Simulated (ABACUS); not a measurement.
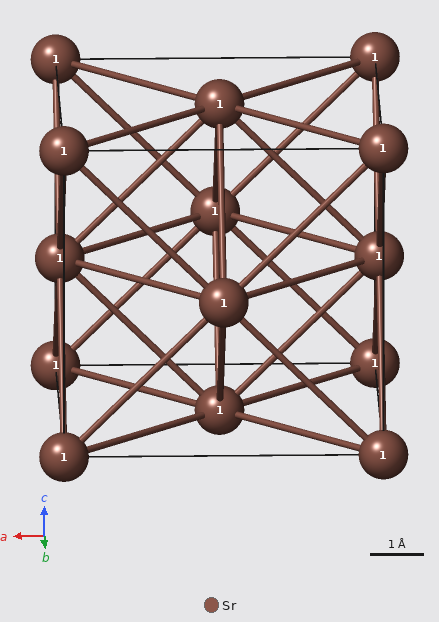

*The input geometry (ball-and-stick view of the cell 4 times as large as that of the calculation, set on its symmetry axes, seen at an oblique angle; atoms are numbered from 1 in the order of the input). An atom can appear more than once, as a periodic image.*

Run report: Sr, band-structure run

- system: Sr (Fm-3m, 1 atom in the cell)
- method: Kohn-Sham DFT of a periodic cell, PBE, PseudoDojo NC SR 0.4.1 PBE standard (ABACUS 3.10.1)

The structure derives from an entry of the Crystallography Open Database. It belongs to a series of runs on one base structure; here: basis = SZ.

### The input
```
INPUT_PARAMETERS
suffix              Sr
calculation         scf
basis_type          lcao
pseudo_dir          ./
orbital_dir         ./
latname             fcc
symmetry            1
dft_functional      pbe
ecutwfc             100
pseudo_rcut         7
nspin               1
nbands              5
ks_solver           genelpa
smearing_method     fd
smearing_sigma      0.00367493
scf_thr             1e-07
scf_nmax            100
mixing_type         broyden
mixing_beta         0.7
cal_force           1
cal_stress          1
out_mul             1
out_chg             1
```

### File STRU
```
ATOMIC_SPECIES
Sr 87.6200 Sr.upf

NUMERICAL_ORBITAL
Sr_confined-atom_9au_2s1p.orb

LATTICE_CONSTANT
11.4984165505

ATOMIC_POSITIONS
Direct

Sr
0.0
1
0.0000000000 0.0000000000 0.0000000000 1 1 1
```

### File KPT
```
K_POINTS
0
Gamma
6 6 6 0 0 0
```

Run on 4 threads of AMD EPYC (Zen 3), 32 GiB of memory available, shared host.

Command:
```bash
OMP_NUM_THREADS=1 mpirun -np 4 abacus > log
```

### Output
```
ABACUS v3.10.1

               Atomic-orbital Based Ab-initio Computation at UStc

 ------------------------------------------------------------------------------------

 READING GENERAL INFORMATION
                           global_out_dir = OUT.Sr/
                           global_in_card = INPUT
                               pseudo_dir = ./
                              orbital_dir = ./
                                    DSIZE = 4
                                    GSIZE = 1

 READING UNITCELL INFORMATION
                                    ntype = 1
                  lattice constant (Bohr) = 11.4984
              lattice constant (Angstrom) = 6.0847

 READING ATOM TYPE 1
                               atom label = Sr
                      L=0, number of zeta = 2
                      L=1, number of zeta = 1
             number of atom for this type = 1

                        TOTAL ATOM NUMBER = 1
DIRECT COORDINATES
    atom                   x                   y                   z     mag                  vx                  vy                  vz
taud_Sr1            0.0000000000        0.0000000000        0.0000000000  0.0000        0.0000000000        0.0000000000        0.0000000000

                          Volume (Bohr^3) = 380.062
                             Volume (A^3) = 56.3193

 Lattice vectors: (Cartesian coordinate: in unit of a_0)
                 -0.5                  +0                +0.5
                   +0                +0.5                +0.5
                 -0.5                +0.5                  +0
 Reciprocal vectors: (Cartesian coordinate: in unit of 2 pi/a_0)
                   -1                  -1                  +1
                   +1                  +1                  +1
                   -1                  +1                  -1
 The esolver type has been set to : ksdft_lcao

                PAO radial cut off (Bohr) = 7

 Read in pseudopotential file is Sr.upf
                     pseudopotential type = NC
          exchange-correlation functional = PBE
                 nonlocal core correction = 1
                        valence electrons = 10
                                     lmax = 2
                           number of zeta = 3
                     number of projectors = 6
                           L of projector = 0
                           L of projector = 0
                           L of projector = 1
                           L of projector = 1
                           L of projector = 2
                           L of projector = 2
     initial pseudo atomic orbital number = 5

 SETUP THE ELECTRONS NUMBER
            electron number of element Sr = 10
      total electron number of element Sr = 10
            AUTOSET number of electrons:  = 10
                           occupied bands = 5
 !!!!!!!!!!!!!!!!!!!!!!!!!!!!!!!!!!!!!!!!!!!!!!!!!!!!!!!!!
                         NOTICE
 !!!!!!!!!!!!!!!!!!!!!!!!!!!!!!!!!!!!!!!!!!!!!!!!!!!!!!!!!

 for smearing, num. of bands > num. of occupied bands
 CHECK IN FILE : OUT.Sr/warning.log

 !!!!!!!!!!!!!!!!!!!!!!!!!!!!!!!!!!!!!!!!!!!!!!!!!!!!!!!!!
                         NOTICE
 !!!!!!!!!!!!!!!!!!!!!!!!!!!!!!!!!!!!!!!!!!!!!!!!!!!!!!!!!
 Check in file : OUT.Sr/warning.log
```

### Standard output
```
ABACUS v3.10.1

               Atomic-orbital Based Ab-initio Computation at UStc

 !!!!!!!!!!!!!!!!!!!!!!!!!!!!!!!!!!!!!!!!!!!!!!!!!!!!!!!!!
                         NOTICE
 !!!!!!!!!!!!!!!!!!!!!!!!!!!!!!!!!!!!!!!!!!!!!!!!!!!!!!!!!

 for smearing, num. of bands > num. of occupied bands
 CHECK IN FILE : OUT.Sr/warning.log

 !!!!!!!!!!!!!!!!!!!!!!!!!!!!!!!!!!!!!!!!!!!!!!!!!!!!!!!!!
                         NOTICE
 !!!!!!!!!!!!!!!!!!!!!!!!!!!!!!!!!!!!!!!!!!!!!!!!!!!!!!!!!
```

### File warning.log
```
ElecState::cal_nbands  warning : for smearing, num. of bands > num. of occupied bands
```

### Outcome

- outcome: refused by the program
- space group (tolerance 0.01 Å): Fm-3m (225)
- electrons treated: 10

### Diagnosis

Settings noted for this run: basis = SZ. The program refused the input: “for smearing, num. of bands > num. of occupied bands”

The PBE band structure behind this lasted 1.5 s of wall time on 4 MPI ranks of AMD EPYC 7R43 (Zen 3). The machine was shared with other jobs.
